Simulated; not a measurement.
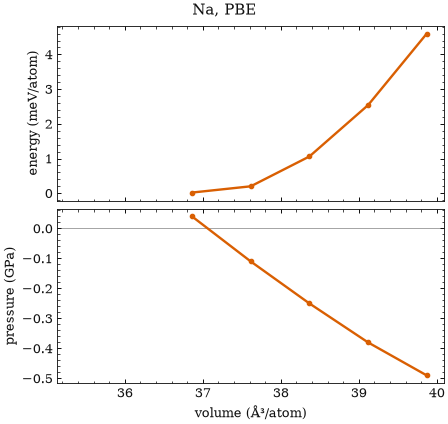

The picture above shows the energy and pressure against volume for Na, space group I4/mmm (No. 139).

Cell as given: a = 3.753 Å, b = 3.753 Å, c = 3.753 Å, α = 119.59°, β = 119.59°, γ = 90.72°; 1 atom.

Calculation: plane-wave DFT, no spin polarisation; energies at scaled volumes of the given cell, shape and fractions fixed, counted from the fit's minimum, third-order Birch-Murnaghan fit. Level: PBE.

- k mesh: 10×10×10
- occupations: Fermi–Dirac
- smearing width: 0.05 eV
- potentials: built-in PAW
- wave cutoff: 420 eV
- density cutoff: 1680 eV

The points at volume 35.36 Å³/atom and 36.11 Å³/atom are left out of the plot. What values does the calculation give there?

```
volume (Å³/atom)  energy (meV/atom)  pressure (GPa)
           35.36               2.02            0.40
           36.11               0.61            0.21
```

Limits of the calculation: the atomic fractions, and in a volume scan the shape, are frozen while scaling, which makes layered, chain and framework solids too stiff.

Time and hardware: the PBE equation of state behind this needed 9.1 s of wall time on 2 threads of Intel Xeon at 2.7 GHz. The host was shared, and the program was a development build.
